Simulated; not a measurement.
Consider ReS2 (slab).

```cif
data_structure
_symmetry_space_group_name_H-M 'P 1'
_symmetry_Int_Tables_number 1
_cell_length_a 6.3565
_cell_length_b 6.4594
_cell_length_c 32.9760
_cell_angle_alpha 90.000
_cell_angle_beta 90.000
_cell_angle_gamma 61.179
_cell_volume 1186.25
loop_
_atom_site_label
_atom_site_type_symbol
_atom_site_fract_x
_atom_site_fract_y
_atom_site_fract_z
_atom_site_occupancy
S1 S 0.81343 0.85929 0.44686 1
S2 S 0.27568 0.90416 0.45224 1
S3 S 0.31298 0.36556 0.45878 1
S4 S 0.77578 0.39577 0.46383 1
Re1 Re 0.51980 0.98814 0.49836 1
Re2 Re 0.94742 0.01429 0.49959 1
Re3 Re 0.97055 0.58595 0.50041 1
Re4 Re 0.39817 0.61209 0.50164 1
S5 S 0.14219 0.20446 0.53617 1
S6 S 0.60499 0.23468 0.54122 1
S7 S 0.64229 0.69607 0.54776 1
S8 S 0.10454 0.74095 0.55314 1
```

Computed without spin polarisation.

The calculation used DFT r2SCAN, scalar-relativistic, plane waves, PAW.

**Predict the valence pseudo-density and electron localisation function between the atoms.**

Re–S (2.36 Å): the density is about 0.67 e/Å³ at the midpoint; the ELF peaks at about 0.80 in the valence shell of S, 0.8 Å from its nucleus, and is about 0.40 at the midpoint.
Re–S (2.44 Å): the density is about 0.62 e/Å³ at the midpoint; the ELF peaks at about 0.90 in the valence shell of S, 0.8 Å from its nucleus, and is about 0.55 at the midpoint.

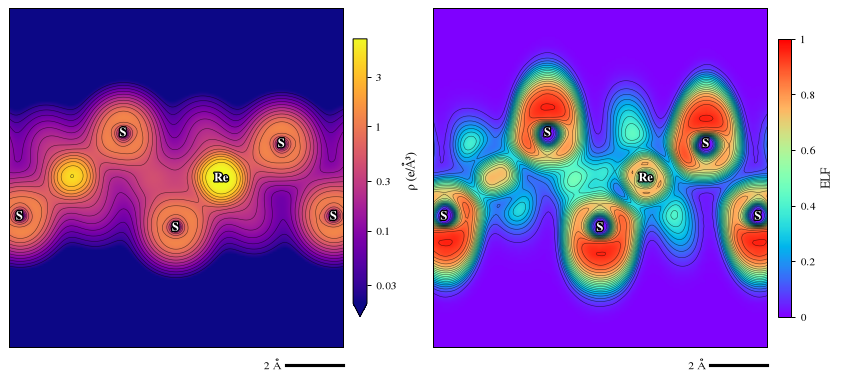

Computed valence pseudo-density and electron localisation function on the (11̄0) plane of the calculation cell, a cut from vacuum to vacuum, in this order. Atoms just off the plane (Re, 0.5 Å away) can leave unmarked features too.

In a PAW calculation such maps are meaningful between the atoms, not at the nuclei.

The run behind this (12 atoms in its input) took 4.6 min on 2 threads of Arm Neoverse V1, with a peak memory of 4.2 GiB. Command: `dft run input.yaml --threads 2 --pin off --max-ram 5120MiB --backend cpu --events-out ev --progress --plain --runs-dir out`. The host was shared with other jobs. The program was a development build.
